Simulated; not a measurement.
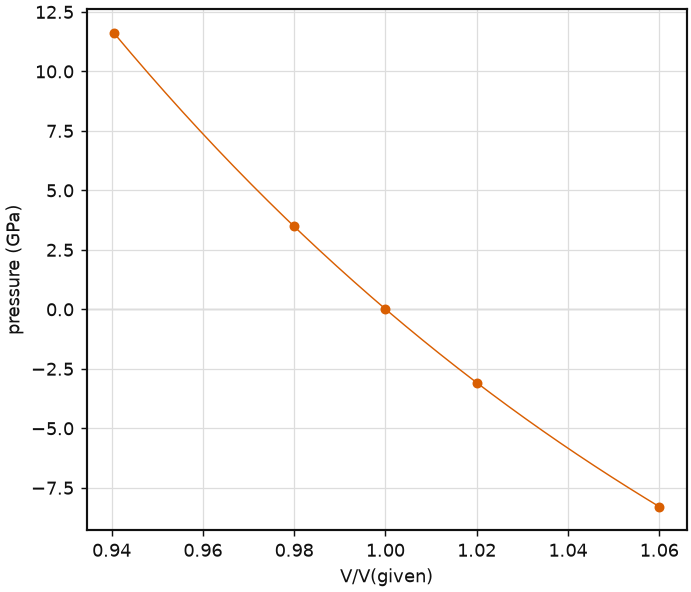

The picture above shows the pressure against V/V(given).

Method: periodic Kohn-Sham DFT of a crystal at fixed atoms, scaled to the stated factor times the given cell; pressure positive in compression. Level: PBE.

For which of these solids was it computed?
A. Ru, Fd-3m (No. 227), 20.3 Å³/atom
B. YSb, Fm-3m (No. 225), 29.6 Å³/atom
C. Lu, Pm-3m (No. 221), 32.9 Å³/atom

Answer. A, Ru: pressure from −8.3 GPa to 11.6 GPa. The others give: YSb, pressure from −2.310 GPa to 3.907 GPa; Lu, pressure from −1.588 GPa to 2.020 GPa.

For Lu, limits of the calculation: no spin-orbit coupling on heavy atoms.

For YSb, limits of the calculation: no spin-orbit coupling on heavy atoms.

Time and hardware: 15 timed runs behind this needed 1.6 to 17 s of wall time each (median 3.7 s), on one thread of various AMD EPYC, Arm Neoverse and Intel Xeon processors. The hosts were shared with other jobs. The program was a development build.
